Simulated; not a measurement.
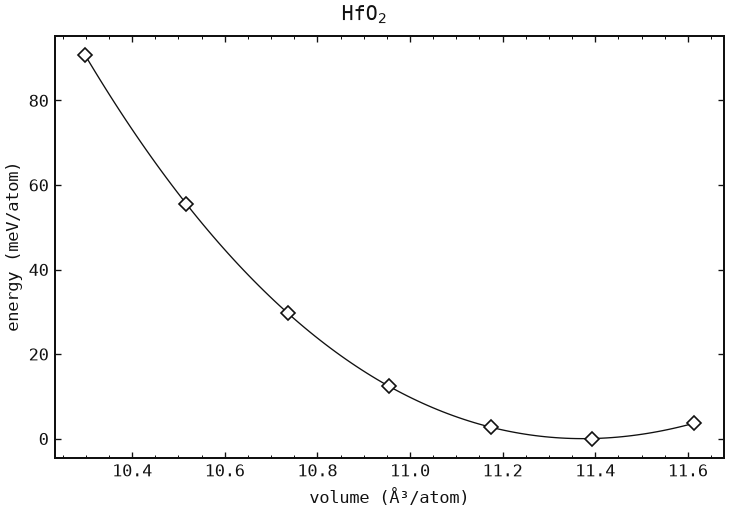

Plotted: energy against volume for HfO₂, space group Pca2_1 (No. 29).

Starting cell:
```xyz
12
Lattice="5.2195 0.0000 0.0000 0.0000 5.0048 0.0000 0.0000 0.0000 5.0327" Properties=species:S:1:pos:R:3 pbc="T T T"
Hf    5.0472    3.6661    3.7314
Hf    2.7820    3.6661    1.2151
Hf    2.4375    1.3387    3.7314
Hf    0.1723    1.3387    1.2151
O     3.2994    4.6477    4.4251
O     4.5298    4.6477    1.9087
O     1.2211    2.7020    2.4776
O     1.3886    2.7020    4.9939
O     3.9984    2.3028    4.9939
O     3.8308    2.3028    2.4776
O     0.6896    0.3571    4.4251
O     1.9201    0.3571    1.9087
```

Calculation: plane-wave DFT, no spin polarisation; energies at scaled volumes of the given cell, shape and fractions fixed, counted from the fit's minimum, third-order Birch-Murnaghan fit. Level: PBE.

```csv
setting,value
k mesh,5×6×5
occupations,Fermi–Dirac
smearing width,0.05 eV
potentials,built-in PAW small core
wave cutoff,420 eV
density cutoff,1680 eV
```

From this curve and the settings, what does the calculation give for the pressure at the same points?

The pressure falls from 29.48 GPa at volume 10.30 Å³/atom to −4.80 GPa at 11.61 Å³/atom, and changes sign near 11.37 Å³/atom.

| volume (Å³/atom) | pressure (GPa) |
| --- | --- |
| 10.30 | 29.48 |
| 10.52 | 22.22 |
| 10.74 | 15.67 |
| 10.96 | 9.76 |
| 11.17 | 4.41 |
| 11.39 | −0.42 |
| 11.61 | −4.80 |

Limits of the calculation: the atomic fractions, and in a volume scan the shape, are frozen while scaling, which makes layered, chain and framework solids too stiff.

Cost: the PBE equation of state behind this (12 atoms in its input) needed 2.3 min (wall time) on 2 threads of AMD EPYC 7B13 (Zen 3). The host was shared with other jobs. The program was a development build.
